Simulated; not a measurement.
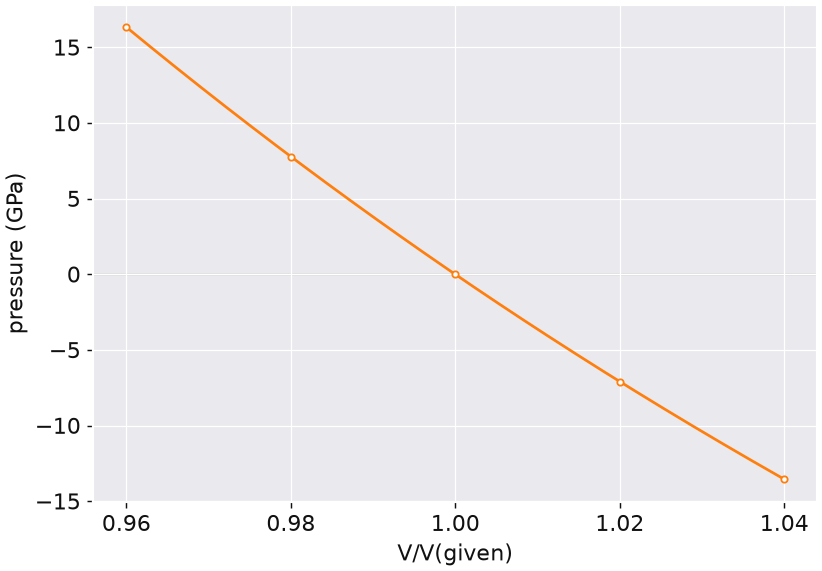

The plot gives the computed pressure against V/V(given).

Computed with an electronic-structure code: periodic Kohn-Sham DFT of a crystal at fixed atoms, scaled to the stated factor times the given cell; pressure positive in compression. Level: PBE.

### For which of these solids was it computed?
A. CsBr, Fm-3m (No. 225), 50.3 Å³/atom
B. BN, F-43m (No. 216), 6.0 Å³/atom
C. YbPd, Pm-3m (No. 221), 20.5 Å³/atom
D. SnSb, Fm-3m (No. 225), 28.8 Å³/atom

B, BN: pressure from −13.5 GPa to 16.3 GPa. The others give: SnSb, pressure from −0.915 GPa to 4.886 GPa; CsBr, pressure from −0.424 GPa to 0.639 GPa; YbPd, pressure from −0.6 GPa to 9.7 GPa.

For CsBr, limits of the calculation: no spin-orbit coupling on heavy atoms.

For SnSb, limits of the calculation: no spin-orbit coupling on heavy atoms.

For YbPd, limits of the calculation: no spin-orbit coupling on heavy atoms; open f shell, the state may not be the lowest; small gap, it may come from the mesh.

Timing: 20 timed runs behind this (inputs of 2 atoms) took 1.9 to 17 s of wall time each (median 4.4 s), on one thread (processor not recorded). The program was a development build.
